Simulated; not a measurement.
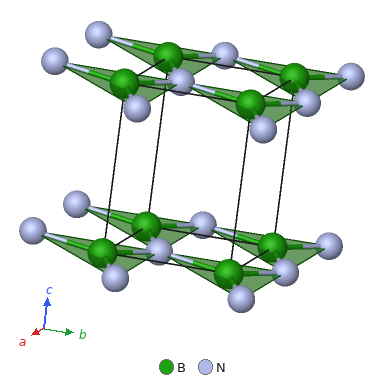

System: BN, space group R3m (No. 160). The picture shows the cell.

Starting cell:
```xyz
2
Lattice="2.4678 0.0024 -0.2373 -1.2246 2.1425 0.2373 -0.9564 -0.8785 2.9962" Properties=species:S:1:pos:R:3 pbc="T T T"
B     1.2378    2.1318   -0.0145
N     0.2743   -0.1753    2.8924
```

Method: proper piezoelectric stress tensor of an insulator from Berry phases at small strains, Voigt columns xx yy zz yz xz xy, Cartesian axes of the cell vectors; plane waves with PAW datasets, Γ-centred k mesh. Level: LDA, no spin polarisation.

```json
{"setting": "wave cutoff", "value": "420 eV"}
{"setting": "k mesh", "value": "12×12×12"}
{"setting": "occupations", "value": "fixed"}
{"setting": "pressure", "value": "5 GPa"}
{"setting": "ions", "value": "relaxed"}
{"setting": "strain amplitude", "value": "0.002"}
```

Describe the result: the piezoelectric tensor e in Voigt notation.

The largest component is e33 = −0.402 C/m². 17 components exceed 1 % of the largest: e11 = 0.013, e12 = 0.013, e13 = −0.041, e14 = 0.038, e15 = 0.005, e16 = −0.357, e21 = −0.363, e22 = 0.348, e23 = 0.024, e24 = 0.048, e25 = 0.038, e31 = 0.104, e32 = 0.146, e33 = −0.402, e34 = 0.029, e35 = −0.050, e36 = 0.038 C/m².

|  | xx | yy | zz | yz | xz | xy |
| --- | --- | --- | --- | --- | --- | --- |
| x | 0.013 | 0.013 | −0.041 | 0.038 | 0.005 | −0.357 |
| y | −0.363 | 0.348 | 0.024 | 0.048 | 0.038 | 0.004 |
| z | 0.104 | 0.146 | −0.402 | 0.029 | −0.050 | 0.038 |

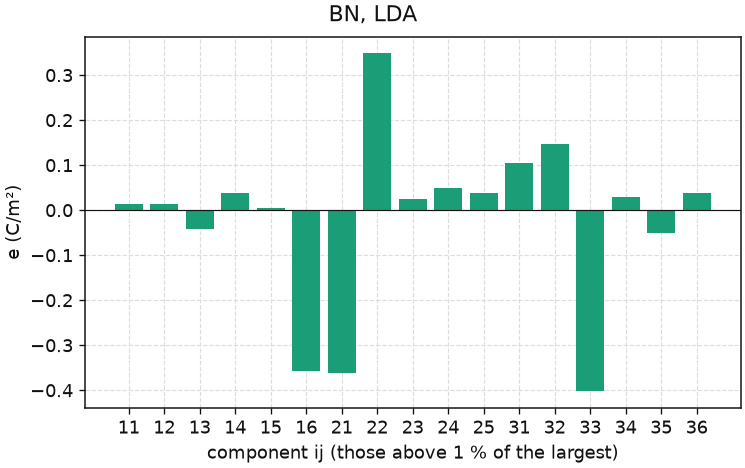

Keep in mind: structure snapped to symmetry.

Cost: the LDA elastic-constant run behind this (2 atoms in its input) took 4.6 min of wall time on one thread of Intel Xeon Platinum 8259CL (Skylake/Cascade Lake), with a peak memory of 0.52 GiB. Command: `dft run input.yaml --threads 1 --pin off --max-ram 3072MiB --backend cpu --events-out ev --progress --plain --runs-dir out`. The host was shared, so the time is rough. The program was a development build.
